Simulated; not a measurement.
The calculation's input:

```
crystal:
  lattice:
    - [-3.8911418854, 3.8911418854, -3.8911418854]
    - [7.7822837707, 3.8911418854, 0.0]
    - [0.0, -7.7822837707, -3.8911418854]
  atoms:
    - { symbol: Sr, position: [0.8571428571, 0.4285714286, 0.1428571429] }
    - { symbol: Sr, position: [0.1428571429, 0.5714285714, 0.8571428571] }
    - { symbol: Sr, position: [0.5714285714, 0.2857142857, 0.4285714286] }
    - { symbol: Sr, position: [0.4285714286, 0.7142857143, 0.5714285714] }
    - { symbol: Sr, position: [0.7142857143, 0.8571428571, 0.2857142857] }
    - { symbol: Sr, position: [0.0, 0.0, 0.0] }
    - { symbol: Sr, position: [0.2857142857, 0.1428571429, 0.7142857143] }
    - { symbol: Sb, position: [0.0714285714, 0.2857142857, 0.4285714286], spin: 0.143 }
    - { symbol: Ti, position: [0.3571428571, 0.4285714286, 0.1428571429] }
    - { symbol: Ti, position: [0.7857142857, 0.1428571429, 0.7142857143] }
    - { symbol: Ti, position: [0.6428571429, 0.5714285714, 0.8571428571] }
    - { symbol: Ti, position: [0.9285714286, 0.7142857143, 0.5714285714] }
    - { symbol: Ti, position: [0.2142857143, 0.8571428571, 0.2857142857] }
    - { symbol: Ti, position: [0.5, 0.0, 0.0] }
    - { symbol: O, position: [0.2142857143, 0.3571428571, 0.2857142857], spin: 0.143 }
    - { symbol: O, position: [0.5, 0.5, 0.0] }
    - { symbol: O, position: [0.9285714286, 0.2142857143, 0.5714285714], spin: 0.143 }
    - { symbol: O, position: [0.7857142857, 0.6428571429, 0.7142857143] }
    - { symbol: O, position: [0.0714285714, 0.7857142857, 0.4285714286] }
    - { symbol: O, position: [0.3571428571, 0.9285714286, 0.1428571429] }
    - { symbol: O, position: [0.6428571429, 0.0714285714, 0.8571428571] }
    - { symbol: O, position: [0.3571428571, 0.4285714286, 0.6428571429], spin: 0.143 }
    - { symbol: O, position: [0.6428571429, 0.5714285714, 0.3571428571] }
    - { symbol: O, position: [0.0714285714, 0.2857142857, 0.9285714286] }
    - { symbol: O, position: [0.9285714286, 0.7142857143, 0.0714285714] }
    - { symbol: O, position: [0.2142857143, 0.8571428571, 0.7857142857] }
    - { symbol: O, position: [0.5, 0.0, 0.5] }
    - { symbol: O, position: [0.7857142857, 0.1428571429, 0.2142857143], spin: 0.143 }
    - { symbol: O, position: [0.1428571429, 0.0714285714, 0.3571428571], spin: 0.143 }
    - { symbol: O, position: [0.4285714286, 0.2142857143, 0.0714285714] }
    - { symbol: O, position: [0.8571428571, 0.9285714286, 0.6428571429] }
    - { symbol: O, position: [0.7142857143, 0.3571428571, 0.7857142857] }
    - { symbol: O, position: [0.0, 0.5, 0.5], spin: 0.143 }
    - { symbol: O, position: [0.2857142857, 0.6428571429, 0.2142857143] }
    - { symbol: O, position: [0.5714285714, 0.7857142857, 0.9285714286] }
  host:
    lattice:
      - [3.8911418854, 0.0, 0.0]
      - [0.0, 3.8911418854, 0.0]
      - [0.0, 0.0, 3.8911418854]
    atoms:
      - { symbol: Sr, position: [0.0, 0.0, 0.0] }
      - { symbol: Ti, position: [0.5, 0.5, 0.5] }
      - { symbol: O, position: [0.5, 0.0, 0.5] }
      - { symbol: O, position: [0.5, 0.5, 0.0] }
      - { symbol: O, position: [0.0, 0.5, 0.5] }
basis:
  ecutwfc: 420
  xc_grid: 2
kpoints:
  mp_grid: { grid: [3, 3, 3], shift: [0.0, 0.0, 0.0] }
hamiltonian:
  xc: pbesol
scf:
  occupations: { method: gaussian, width: 0.02 }
  lower_state_search: "off"
output:
  forces: true
  stress: false
  eigenvalues: true
  populations: true
  charged_corrections: { defect_position: [0.07142857, 0.28571429, 0.42857143] }
  write_density: true
  write_potential: true
  elf: true
  volumetric_format: npy
magnetization:
  spin_polarized: true
relax:
  adjacent_minimum: "off"
  f_tol: 0.03
  max_steps: 40
```

Command:

```sh
dft run input.yaml --threads 8 --pin off --max-ram 16384MiB --backend cpu --events-out ev --progress --plain --runs-dir out
```

The fields are those of the run's last geometry, not of the input's.

The SCF solution may not be the lowest one; the program warned that a starting moment wasn't kept; spin-polarised, but the moments vanished.

These are results of DFT PBEsol, scalar-relativistic, plane waves, PAW, not measurements.

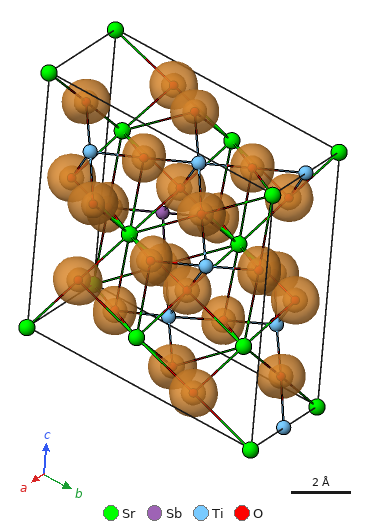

Sr$_{7}$Ti$_{6}$SbO$_{21}$ (cell with a defect). Isosurface of the electron localisation function at 0.75 (orange), seen slightly off an axis. Only the valence region is drawn (cores and ρ < 0.01 e/Å³ removed). Sticks mark near contacts.

Core electrons are frozen (PAW), and the valence fields are smoothed inside the atomic spheres.

Q: Where are the electrons localised?

A: At this value the surface marks out 21 regions wrapped around O (the valence shell of each), counted in one cell of 35 atoms. Regions shared between cells count once. Profiles from the grid: Ti–O (1.89 Å): the ELF peaks at about 0.80 in the valence shell of O, 0.6 Å from its nucleus, and is about 0.20 at the midpoint (no shared electron pair shows on this line). Sb–O (1.95 Å): the ELF peaks at about 0.80 in the valence shell of O, 0.6 Å from its nucleus, and is about 0.30 at the midpoint.

Timing: the PBEsol relaxation behind this (35 atoms in its input) took 3 min on 8 threads of Arm Neoverse V2, with a peak memory of 2.7 GiB. The machine was shared, and the program was a development build.
